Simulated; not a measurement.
## Geometry relaxation of GeMo6S12 (part 3 of 3)

GeMo6S12 (slab, 19 atoms in the cell); DFT PBE+D3(BJ), scalar-relativistic, plane waves, PAW, no spin polarisation; cutoff 420 eV, 5×5×1 k-mesh, Gaussian smearing of 0.1 eV. The structure derives from an entry of the Crystallography Open Database. The input holds or restrains some coordinates. It belongs to a series of runs on one base structure; here: Ge put at a hollow S-S-S site.

Geometry of the input (Å; fractional positions):
```
6.2669  0.0000  0.0000
-1.5667  6.0272  0.0000
0.0000  0.0000  25.6733
S  0.4455  0.7821  0.3311
S  0.9455  0.7821  0.3311
Mo 0.2669  0.0676  0.3565
Mo 0.7669  0.0676  0.3565
S  0.5883  0.3530  0.3820
S  0.0883  0.3530  0.3820
S  0.7124  0.8497  0.4356
S  0.2124  0.8497  0.4356
Mo 0.5333  0.1333  0.4565
Mo 0.0333  0.1333  0.4565
S  0.8563  0.4250  0.4859
S  0.3563  0.4250  0.4859
S  0.9830  0.9319  0.5430
S  0.4830  0.9319  0.5430
Mo 0.8054  0.2215  0.5592
Mo 0.3054  0.2215  0.5592
S  0.0944  0.3774  0.6163
S  0.5944  0.3774  0.6163
Ge 0.9277  0.7108  0.6139
```

Trajectory as extended XYZ (Å, eV, eV/Å), 11 of the 12 frames kept, from step=1 to step=12:
```
19
Lattice="6.2669 0.0000 0.0000 -1.5667 6.0272 0.0000 0.0000 0.0000 25.6733" Properties=species:S:1:pos:R:3:forces:R:3 step=1 energy=-44869.30346
S     1.5667    4.7139    8.5000   -0.0040   1.5154  -0.6918
S     4.7002    4.7139    8.5000    0.0072   1.5600  -0.6988
Mo    1.5667    0.4073    9.1537    0.0348  -2.8464   2.7288
Mo    4.7002    0.4073    9.1537   -0.0371  -2.8284   2.7499
S     3.1335    2.1278    9.8075   -0.0043   0.8245  -1.2211
S     0.0000    2.1278    9.8075   -0.0032   0.7468  -1.1329
S     3.1335    5.1212   11.1829   -0.0771   0.2508  -1.1158
S     0.0000    5.1212   11.1829    0.0822   0.2667  -1.1287
Mo    3.1335    0.8036   11.7207    0.0036   0.1749   0.4712
Mo    0.0000    0.8036   11.7207    0.0081   0.5290   0.1609
S     4.7002    2.5618   12.4736    0.0227   0.1235  -0.2701
S     1.5668    2.5618   12.4736   -0.0297   0.2117  -0.1792
S     4.7002    5.6169   13.9394    0.0056   0.1478  -0.7201
S     1.5668    5.6169   13.9394   -0.0041   0.0166   0.2637
Mo    4.7002    1.3348   14.3577   -0.1466   0.0080  -0.5134
Mo    1.5668    1.3348   14.3577    0.1286  -0.1093  -0.6861
S     0.0000    2.2749   15.8221    0.1487   0.0356   0.5914
S     3.1335    2.2749   15.8221   -0.1315   0.1669   0.3772
Ge    4.7002    4.2840   15.7621   -0.0038  -0.7940   1.0143
19
Lattice="6.2669 0.0000 0.0000 -1.5667 6.0272 0.0000 0.0000 0.0000 25.6733" Properties=species:S:1:pos:R:3:forces:R:3 step=2 energy=-44869.48369
S     1.5667    4.7139    8.5000   -0.0066   1.5646  -0.6761
S     4.7002    4.7139    8.5000    0.0049   1.5939  -0.7055
Mo    1.5667    0.4073    9.1537   -0.0257  -2.8520   2.6768
Mo    4.7002    0.4073    9.1537    0.0259  -2.8724   2.6858
S     3.1335    2.1278    9.8075    0.0096   0.6987  -1.1907
S     0.0000    2.1278    9.8075   -0.0173   0.7409  -1.1343
S     3.1335    5.1212   11.1829   -0.0621   0.5748  -1.0016
S     0.0000    5.1212   11.1829    0.0644   0.5305  -1.0114
Mo    3.1322    0.8189   11.7555   -0.0306  -0.0389   0.1315
Mo    0.0014    0.8288   11.7393    0.0320   0.1243  -0.1382
S     4.7035    2.6014   12.4303   -0.0232  -0.0767   0.0290
S     1.5622    2.6176   12.4180    0.0352  -0.0998   0.0684
S     4.6909    5.5502   13.9496    0.0238   0.5734  -0.4167
S     1.5757    5.6021   13.9709   -0.0677   0.3304  -0.0797
Mo    4.7089    1.3370   14.3052    0.1431  -0.1442   0.0696
Mo    1.5547    1.3192   14.2654   -0.1539  -0.1729   0.0678
S     0.0284    2.1767   15.8639   -0.1369  -0.0322   0.0636
S     3.1005    2.2186   15.8078    0.2078   0.2173   0.0874
Ge    4.7118    4.1735   15.8367   -0.0227  -0.6609   0.4769
19
Lattice="6.2669 0.0000 0.0000 -1.5667 6.0272 0.0000 0.0000 0.0000 25.6733" Properties=species:S:1:pos:R:3:forces:R:3 step=3 energy=-44869.57167
S     1.5667    4.7139    8.5000   -0.0052   1.5651  -0.6545
S     4.7002    4.7139    8.5000    0.0039   1.5979  -0.6820
Mo    1.5667    0.4073    9.1537   -0.0216  -2.8312   2.6712
Mo    4.7002    0.4073    9.1537    0.0210  -2.8774   2.6752
S     3.1335    2.1278    9.8075    0.0095   0.6116  -0.9664
S     0.0000    2.1278    9.8075   -0.0154   0.7377  -0.9915
S     3.1335    5.1212   11.1829   -0.0505   0.7192  -0.8808
S     0.0000    5.1212   11.1829    0.0518   0.6241  -0.9068
Mo    3.1293    0.8224   11.7794   -0.0825   0.0281   0.0431
Mo    0.0049    0.8389   11.7485    0.0774  -0.0561  -0.0258
S     4.7044    2.5949   12.4633   -0.0152  -0.0515   0.0176
S     1.5626    2.6158   12.4600    0.0319  -0.0923  -0.0007
S     4.6948    5.5548   13.9883   -0.0097   0.3973  -0.2208
S     1.5683    5.6435   14.0076   -0.0108   0.0677  -0.1362
Mo    4.7237    1.3417   14.3514    0.1519  -0.0611  -0.0112
Mo    1.5388    1.3271   14.3175   -0.1537  -0.0285  -0.0672
S     0.0219    2.1219   15.9703   -0.0722  -0.1220  -0.0138
S     3.1090    2.2146   15.8686    0.1038   0.1173   0.0170
Ge    4.7237    4.0838   15.9341   -0.0142  -0.3469   0.1315
19
Lattice="6.2669 0.0000 0.0000 -1.5667 6.0272 0.0000 0.0000 0.0000 25.6733" Properties=species:S:1:pos:R:3:forces:R:3 step=4 energy=-44869.62880
S     1.5667    4.7139    8.5000    0.0122   1.5974  -0.6747
S     4.7002    4.7139    8.5000   -0.0134   1.6128  -0.6872
Mo    1.5667    0.4073    9.1537   -0.0078  -2.7774   2.6819
Mo    4.7002    0.4073    9.1537    0.0058  -2.9722   2.6575
S     3.1335    2.1278    9.8075    0.0260   0.6350  -1.0176
S     0.0000    2.1278    9.8075   -0.0264   0.7588  -1.0669
S     3.1335    5.1212   11.1829   -0.0356   0.9138  -0.8412
S     0.0000    5.1212   11.1829    0.0309   0.3920  -1.0322
Mo    3.0988    0.8230   11.7732   -0.2802  -0.0388  -0.0200
Mo    0.0331    0.8346   11.7439    0.2692  -0.1546   0.1189
S     4.7029    2.5648   12.4811    0.0242   0.0275  -0.0049
S     1.5661    2.6260   12.4354    0.0041   0.1179  -0.0835
S     4.7260    5.5684   13.9752   -0.0491   0.2586  -0.2795
S     1.5285    5.6435   13.9838    0.0644   0.1238  -0.0140
Mo    4.7214    1.2918   14.3552    0.0832   0.2115  -0.1572
Mo    1.5373    1.3629   14.2993   -0.0787  -0.5935   0.1667
S     0.0120    1.9325   16.0337   -0.0122   0.0379   0.0876
S     3.1210    2.1979   15.8754   -0.0683   0.0915   0.1003
Ge    4.7870    3.9374   15.9361    0.0522  -0.2420   0.0683
19
Lattice="6.2669 0.0000 0.0000 -1.5667 6.0272 0.0000 0.0000 0.0000 25.6733" Properties=species:S:1:pos:R:3:forces:R:3 step=5 energy=-44869.71977
S     1.5667    4.7139    8.5000    0.0341   1.6526  -0.7185
S     4.7002    4.7139    8.5000   -0.0193   1.6314  -0.6886
Mo    1.5667    0.4073    9.1537    0.0031  -2.7187   2.6897
Mo    4.7002    0.4073    9.1537   -0.0064  -3.0605   2.6377
S     3.1335    2.1278    9.8075    0.0151   0.6050  -0.9995
S     0.0000    2.1278    9.8075   -0.0179   0.7520  -1.1711
S     3.1335    5.1212   11.1829   -0.0445   1.1953  -0.8316
S     0.0000    5.1212   11.1829    0.0405   0.1386  -1.1418
Mo    3.0607    0.8252   11.7738   -0.3132  -0.0532  -0.0608
Mo    0.0697    0.8299   11.7434    0.3410  -0.2452   0.3235
S     4.7067    2.5513   12.4703    0.0066   0.0581   0.0579
S     1.5659    2.6290   12.4522    0.0093   0.1476  -0.0443
S     4.7142    5.5747   13.9389    0.0044   0.1834  -0.3335
S     1.5295    5.6542   13.9706    0.0128   0.0221   0.0418
Mo    4.7283    1.2884   14.3479    0.1263   0.1991  -0.0334
Mo    1.5229    1.3362   14.3063   -0.1312  -0.3668   0.1941
S     0.0060    1.7562   16.1171    0.0189   0.0048  -0.0391
S     3.1139    2.1748   15.8950   -0.2259  -0.0624   0.0745
Ge    4.8529    3.7560   15.9317    0.1460  -0.0839   0.0435
19
Lattice="6.2669 0.0000 0.0000 -1.5667 6.0272 0.0000 0.0000 0.0000 25.6733" Properties=species:S:1:pos:R:3:forces:R:3 step=7 energy=-44869.78717
S     1.5667    4.7139    8.5000    0.0607   1.7140  -0.7651
S     4.7002    4.7139    8.5000   -0.0290   1.6342  -0.6752
Mo    1.5667    0.4073    9.1537    0.0531  -2.6126   2.7106
Mo    4.7002    0.4073    9.1537   -0.0781  -3.1097   2.6274
S     3.1335    2.1278    9.8075   -0.0226   0.5260  -0.8117
S     0.0000    2.1278    9.8075    0.0002   0.5174  -1.0350
S     3.1335    5.1212   11.1829   -0.0627   1.5688  -0.7947
S     0.0000    5.1212   11.1829    0.0442  -0.1409  -1.2465
Mo    3.0097    0.8285   11.7818   -0.0407   0.0103  -0.0632
Mo    0.1238    0.8208   11.7908    0.0277   0.0896  -0.0259
S     4.7047    2.5520   12.4767    0.0001  -0.0675   0.0072
S     1.5659    2.6412   12.5189   -0.0031  -0.1220   0.0508
S     4.6738    5.5555   13.8601   -0.0686   0.0147   0.0202
S     1.5259    5.6490   13.9806    0.0129  -0.0162  -0.0551
Mo    4.7283    1.2959   14.3456   -0.0150  -0.1947   0.0633
Mo    1.4749    1.2659   14.3446    0.0477   0.3142  -0.0416
S    -0.0208    1.6403   16.1765    0.0869  -0.1677   0.0032
S     3.0650    2.1244   15.9331    0.1263   0.0744  -0.0629
Ge    4.9249    3.6237   15.8648   -0.1407  -0.0333   0.0946
19
Lattice="6.2669 0.0000 0.0000 -1.5667 6.0272 0.0000 0.0000 0.0000 25.6733" Properties=species:S:1:pos:R:3:forces:R:3 step=8 energy=-44869.79978
S     1.5667    4.7139    8.5000    0.0720   1.7098  -0.7894
S     4.7002    4.7139    8.5000   -0.0492   1.5965  -0.6694
Mo    1.5667    0.4073    9.1537    0.1488  -2.6026   2.7727
Mo    4.7002    0.4073    9.1537   -0.1530  -3.1002   2.6276
S     3.1335    2.1278    9.8075   -0.0118   0.6120  -0.9014
S     0.0000    2.1278    9.8075   -0.0024   0.4984  -1.0359
S     3.1335    5.1212   11.1829    0.0055   1.5331  -0.8261
S     0.0000    5.1212   11.1829   -0.0700  -0.2230  -1.3242
Mo    3.0132    0.8196   11.7488    0.0321   0.1342   0.1397
Mo    0.1316    0.8267   11.8061    0.0368  -0.1449   0.0498
S     4.7109    2.5126   12.5047    0.0504   0.1098  -0.0155
S     1.5745    2.6320   12.5169    0.0612   0.0096  -0.0308
S     4.7126    5.5202   13.8595    0.0555   0.0718  -0.0772
S     1.5378    5.6570   13.9631   -0.1255  -0.0662   0.0341
Mo    4.7780    1.2436   14.3666    0.0057  -0.0119  -0.1491
Mo    1.4865    1.2779   14.3528    0.0631  -0.2058   0.0133
S     0.0186    1.5075   16.2269   -0.0190  -0.0365   0.0484
S     3.1134    2.1791   15.8918   -0.0876   0.0301   0.0750
Ge    5.0311    3.5468   15.8928   -0.0149   0.0860   0.0567
19
Lattice="6.2669 0.0000 0.0000 -1.5667 6.0272 0.0000 0.0000 0.0000 25.6733" Properties=species:S:1:pos:R:3:forces:R:3 step=9 energy=-44869.80868
S     1.5667    4.7139    8.5000    0.0757   1.7240  -0.7808
S     4.7002    4.7139    8.5000   -0.0326   1.6211  -0.6753
Mo    1.5667    0.4073    9.1537    0.0987  -2.6115   2.7741
Mo    4.7002    0.4073    9.1537   -0.1314  -3.0933   2.6202
S     3.1335    2.1278    9.8075   -0.0093   0.5424  -0.7935
S     0.0000    2.1278    9.8075    0.0102   0.4497  -0.9820
S     3.1335    5.1212   11.1829   -0.0001   1.5487  -0.8225
S     0.0000    5.1212   11.1829    0.0499  -0.1571  -1.3061
Mo    3.0151    0.8264   11.7743   -0.0765  -0.0365  -0.0486
Mo    0.1341    0.8194   11.8089   -0.0276   0.0160   0.0142
S     4.7180    2.5224   12.5083   -0.0516  -0.0201   0.0131
S     1.5780    2.6243   12.5376   -0.0061  -0.0109  -0.0193
S     4.6841    5.5180   13.8467    0.0188  -0.0540   0.0261
S     1.5034    5.6205   13.9684    0.0404   0.0233  -0.0238
Mo    4.7310    1.2267   14.3555    0.0354   0.0489  -0.0212
Mo    1.4731    1.2481   14.3617    0.0029   0.0004  -0.0424
S    -0.0303    1.4836   16.2178    0.0212  -0.0320   0.0280
S     3.0755    2.1607   15.9143   -0.0006   0.0300   0.0249
Ge    4.9893    3.5347   15.9021   -0.0175   0.0108   0.0154
19
Lattice="6.2669 0.0000 0.0000 -1.5667 6.0272 0.0000 0.0000 0.0000 25.6733" Properties=species:S:1:pos:R:3:forces:R:3 step=10 energy=-44869.81008
S     1.5667    4.7139    8.5000    0.0684   1.7319  -0.7893
S     4.7002    4.7139    8.5000   -0.0404   1.6102  -0.6749
Mo    1.5667    0.4073    9.1537    0.1346  -2.6056   2.7756
Mo    4.7002    0.4073    9.1537   -0.1547  -3.0835   2.6113
S     3.1335    2.1278    9.8075   -0.0234   0.5588  -0.8439
S     0.0000    2.1278    9.8075    0.0055   0.4070  -0.9969
S     3.1335    5.1212   11.1829   -0.0244   1.5464  -0.8418
S     0.0000    5.1212   11.1829   -0.0216  -0.1379  -1.3142
Mo    3.0110    0.8259   11.7650    0.0261   0.0105   0.0416
Mo    0.1274    0.8190   11.8206    0.0546  -0.0452   0.0090
S     4.7135    2.5224   12.4984   -0.0025  -0.0145   0.0641
S     1.5750    2.6244   12.5312    0.0039  -0.0262   0.0014
S     4.6952    5.5031   13.8464    0.0195  -0.0177   0.0307
S     1.5285    5.6350   13.9670   -0.0235   0.0045  -0.0278
Mo    4.7648    1.2341   14.3540   -0.0747   0.0290  -0.0227
Mo    1.4773    1.2443   14.3548    0.0796   0.0412   0.0210
S    -0.0112    1.4732   16.2278   -0.0212   0.0031   0.0044
S     3.0866    2.2325   15.8720   -0.0314  -0.0106  -0.0053
Ge    5.0204    3.5488   15.9268    0.0257  -0.0015  -0.0422
19
Lattice="6.2669 0.0000 0.0000 -1.5667 6.0272 0.0000 0.0000 0.0000 25.6733" Properties=species:S:1:pos:R:3:forces:R:3 step=11 energy=-44869.81182
S     1.5667    4.7139    8.5000    0.0723   1.7313  -0.7860
S     4.7002    4.7139    8.5000   -0.0393   1.6134  -0.6774
Mo    1.5667    0.4073    9.1537    0.1274  -2.6002   2.7800
Mo    4.7002    0.4073    9.1537   -0.1463  -3.0767   2.6078
S     3.1335    2.1278    9.8075   -0.0120   0.5312  -0.8170
S     0.0000    2.1278    9.8075    0.0043   0.3960  -0.9711
S     3.1335    5.1212   11.1829   -0.0016   1.5488  -0.8295
S     0.0000    5.1212   11.1829    0.0138  -0.1480  -1.3170
Mo    3.0132    0.8252   11.7710   -0.0200   0.0181  -0.0139
Mo    0.1330    0.8172   11.8209   -0.0164   0.0116   0.0345
S     4.7143    2.5218   12.5086    0.0046  -0.0070  -0.0111
S     1.5768    2.6226   12.5324    0.0008   0.0021  -0.0065
S     4.6956    5.5084   13.8487    0.0017   0.0277   0.0278
S     1.5213    5.6307   13.9645    0.0085   0.0194   0.0106
Mo    4.7527    1.2333   14.3591   -0.0007  -0.0332  -0.0341
Mo    1.4836    1.2487   14.3600    0.0102  -0.0301  -0.0059
S    -0.0159    1.4693   16.2293   -0.0081   0.0077  -0.0056
S     3.0815    2.2460   15.8776   -0.0177  -0.0084  -0.0028
Ge    5.0287    3.5510   15.9064    0.0185  -0.0038   0.0173
19
Lattice="6.2669 0.0000 0.0000 -1.5667 6.0272 0.0000 0.0000 0.0000 25.6733" Properties=species:S:1:pos:R:3:forces:R:3 step=12 energy=-44869.81218
S     1.5667    4.7139    8.5000    0.0707   1.7338  -0.7867
S     4.7002    4.7139    8.5000   -0.0389   1.6131  -0.6770
Mo    1.5667    0.4073    9.1537    0.1294  -2.6005   2.7779
Mo    4.7002    0.4073    9.1537   -0.1499  -3.0764   2.6056
S     3.1335    2.1278    9.8075   -0.0165   0.5395  -0.8239
S     0.0000    2.1278    9.8075    0.0053   0.3801  -0.9613
S     3.1335    5.1212   11.1829   -0.0065   1.5528  -0.8288
S     0.0000    5.1212   11.1829   -0.0016  -0.1389  -1.3119
Mo    3.0115    0.8262   11.7695    0.0055  -0.0072  -0.0008
Mo    0.1316    0.8171   11.8252    0.0065  -0.0064  -0.0013
S     4.7145    2.5209   12.5065   -0.0024  -0.0014  -0.0041
S     1.5766    2.6224   12.5337    0.0005  -0.0007  -0.0041
S     4.6976    5.5061   13.8520    0.0013  -0.0090  -0.0084
S     1.5237    5.6285   13.9639    0.0006  -0.0036  -0.0120
Mo    4.7542    1.2288   14.3547   -0.0070   0.0079   0.0200
Mo    1.4861    1.2444   14.3591    0.0108   0.0074   0.0070
S    -0.0159    1.4630   16.2272   -0.0095   0.0043   0.0006
S     3.0822    2.2419   15.8756   -0.0060   0.0054   0.0058
Ge    5.0316    3.5437   15.9115    0.0077  -0.0001   0.0037
```

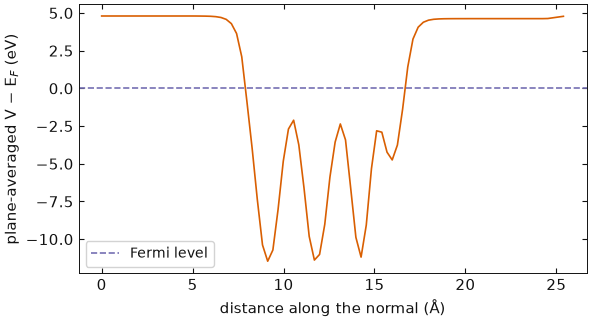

Figure 1. Plane average of the electrostatic potential energy of an electron across the cell, from the Fermi level. The vacuum level lies 4.62 eV above the Fermi level on the upper side and 4.80 eV on the lower.

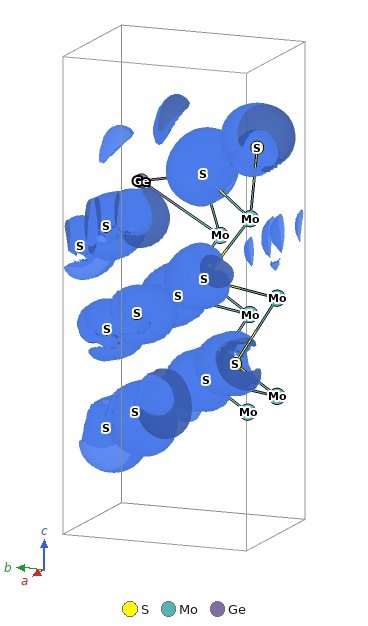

Figure 2. Isosurface of the electron localisation function at 0.8 (blue), seen at an oblique angle. Only the valence region is drawn (cores and ρ < 0.01 e/Å³ removed). Sticks mark near contacts. Profiles from the grid: Mo–S (2.26 Å): the ELF is about 0.45 at the midpoint. Ge–S (2.34 Å): the ELF is about 0.60 at the midpoint. The fields are those of the smooth PAW valence density.

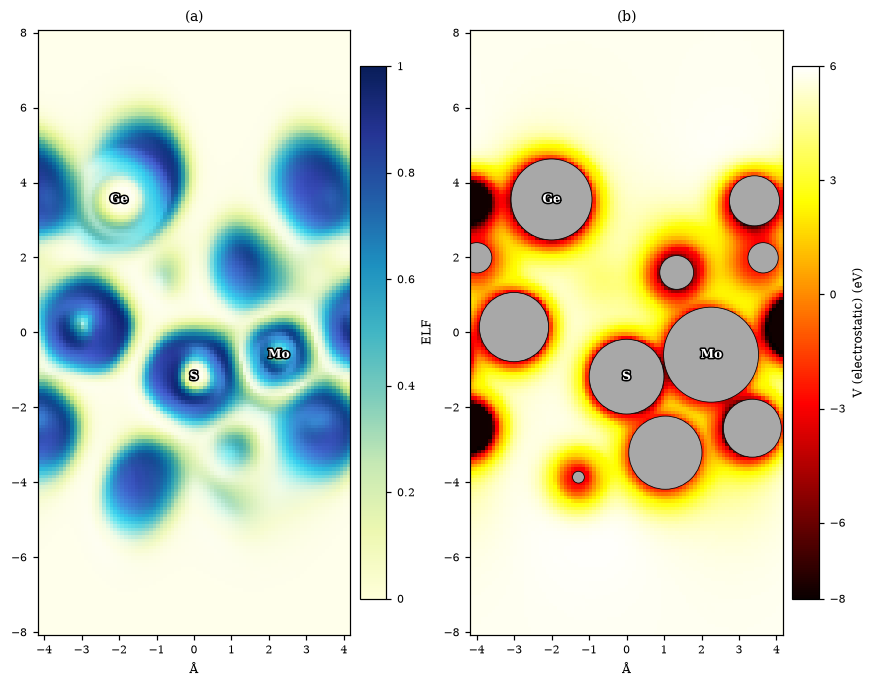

Figure 3. (a) electron localisation function; (b) electrostatic potential (local pseudopotential plus Hartree) felt by an electron on the (11̄0) plane of the calculation cell, a cut from vacuum to vacuum. Grey discs, where drawn, cover atomic cores. The section cuts through S, Mo and Ge sites. Mo–S (2.33 Å): the ELF is about 0.40 at the midpoint. The strong features right at Mo lie inside the PAW spheres (semicore, d or f shells) and say nothing about bonding.

The PBE+D3(BJ) relaxation behind this (19 atoms in its input) took 4.6 min (wall time) on 4 threads of Intel Xeon 6975P-C (Granite Rapids), with a peak memory of 2.8 GiB. The command was `dft run input.yaml --threads 4 --pin off --max-ram 10240MiB --backend cpu --events-out ev --progress --plain --runs-dir out`. The host was shared with other jobs. The program was a development build.
